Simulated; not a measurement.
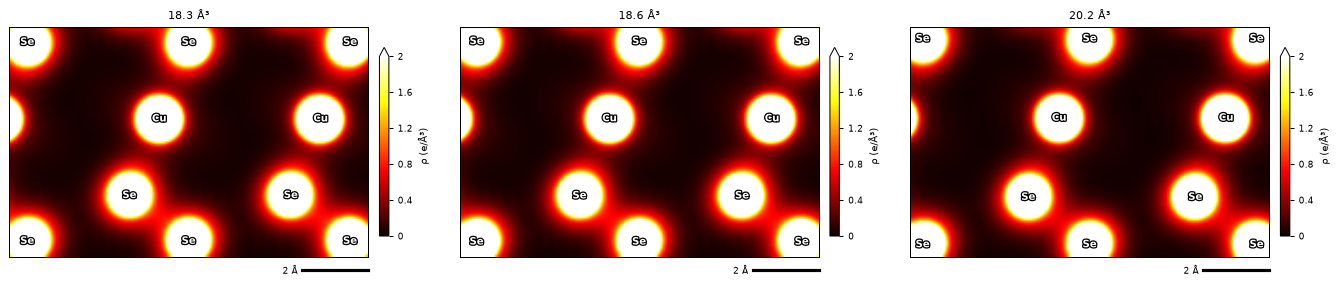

CuSe2. The valence electron density of cells scaled evenly to different volumes (given per atom above each panel), on the (001) plane of each (indices in the axes of the cell below), at one length scale and on one colour scale.

All numbers below come from Kohn-Sham DFT of a periodic cell, PBE, built-in PAW.

The density is the valence pseudo-density of a PAW calculation; it isn't the true density close to the nuclei.

The largest cell:

```yaml
crystal:
  lattice:
    - [5.12376, 0.00000, 0.00000]
    - [0.00000, 6.31558, 0.00000]
    - [0.00000, 0.00000, 3.81814]
  atoms:
    - { symbol: Se, position: [0.68350, 0.11510, 0.50000] }
    - { symbol: Se, position: [0.31650, 0.88490, 0.50000] }
    - { symbol: Se, position: [0.18350, 0.38490, 0.00000] }
    - { symbol: Se, position: [0.81650, 0.61510, 0.00000] }
    - { symbol: Cu, position: [0.50000, 0.50000, 0.50000] }
    - { symbol: Cu, position: [0.00000, 0.00000, 0.00000] }
```

| volume (Å³/atom) | Se–Se contact in the plane (Å) | ρ at its midpoint (e/Å³) | pressure (GPa) | 
| --- | --- | --- | --- |
| 18.26 | 2.284 | 0.759 | 8.5 | 
| 18.65 | 2.300 | 0.738 | 6.3 | 
| 19.04 | 2.316 | ? | ? | 
| 20.20 | 2.362 | 0.657 | −0.6 | 
| 20.59 | 2.377 | 0.640 | −1.9 | 

**Estimate the missing row, and compare with the calculation.**

Over the known rows ln ρ falls by 1.85 per Å of Se–Se distance (a least-squares line), which gives 0.716 e/Å³ at 2.316 Å; the calculation gives 0.719 e/Å³. For the pressure, a straight line in volume between the neighbouring rows gives 4.6 GPa; the calculation gives 4.3.

Run times: 5 timed runs behind this (PBE single point; inputs of 6 atoms) took 15 to 16 s of wall time each (median 16 s), on 2 threads of Arm Neoverse V1. Launch command: `dft run input.yaml --threads 2 --pin off --max-ram 5120MiB --backend cpu --events-out ev --progress --plain --runs-dir out`. The hosts were shared with other jobs. The program was a development build.
